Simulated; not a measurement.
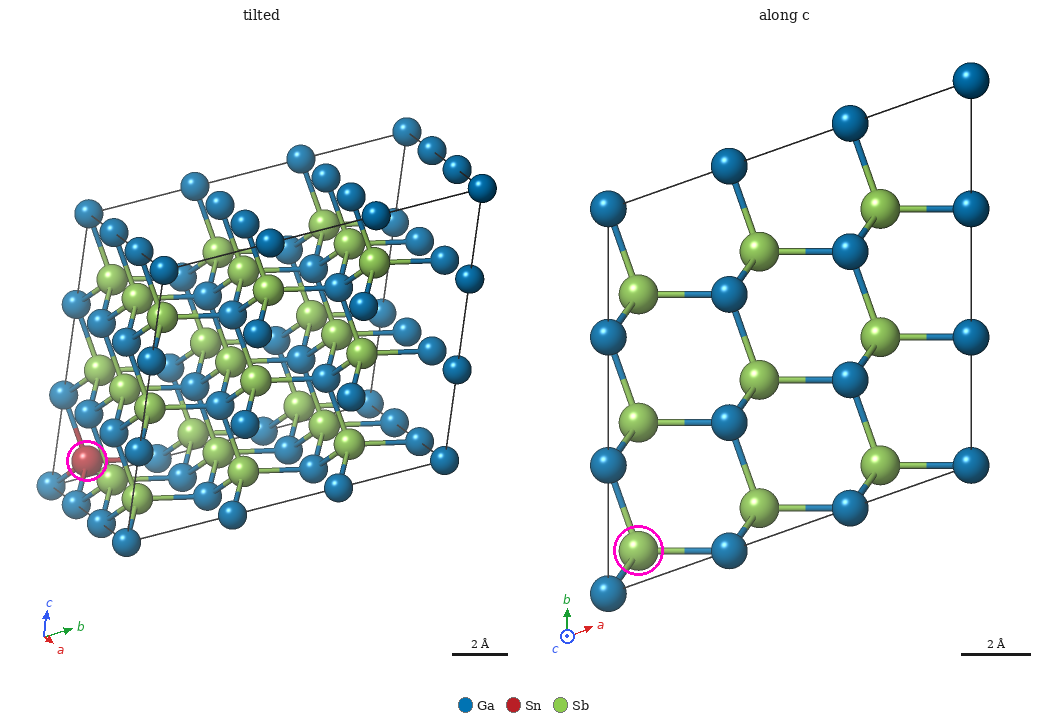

An orthographic ball-and-stick view of the structure, slightly off an axis and along the c axis. Thin lines show the simulation cell, with boundary atoms drawn in all their periodic places.

Size of the cell: a = 12.978 Å, b = 12.978 Å, c = 12.978 Å, α = 60.00°, β = 60.00°, γ = 60.00°.

The composition is Ga₂₇SnSb₂₆.

**State the lattice type.**

Face-centred cubic.

**Identify the circled atom and its coordination.**

It is the only tin atom in the cell, bonded to four Ga in a tetrahedral arrangement at about 2.6 Å.

**What surrounds each Sb atom?**

Four Ga in a tetrahedral arrangement at about 2.6 Å.

**Describe the connectivity.**

The bonds build a three-dimensional framework.

The model was built from a structure as deposited in the Crystallography Open Database, repeated into a supercell with a point defect put in. Earlier steps of the study, as a rule a relaxation of our own, may have changed the cell and positions, so they can lie some per cent off the listed ones. A calculation with the program used it as input.

Cost: the run behind this (54 atoms in its input) took 1.8 min of wall time on 4 threads of Arm Neoverse V2, with a peak memory of 5.2 GiB. The command was `dft run input.yaml --threads 4 --pin off --max-ram 8192MiB --backend cpu --events-out ev --progress --plain --runs-dir out`. The host was shared, so the time is rough. The program was a development build.
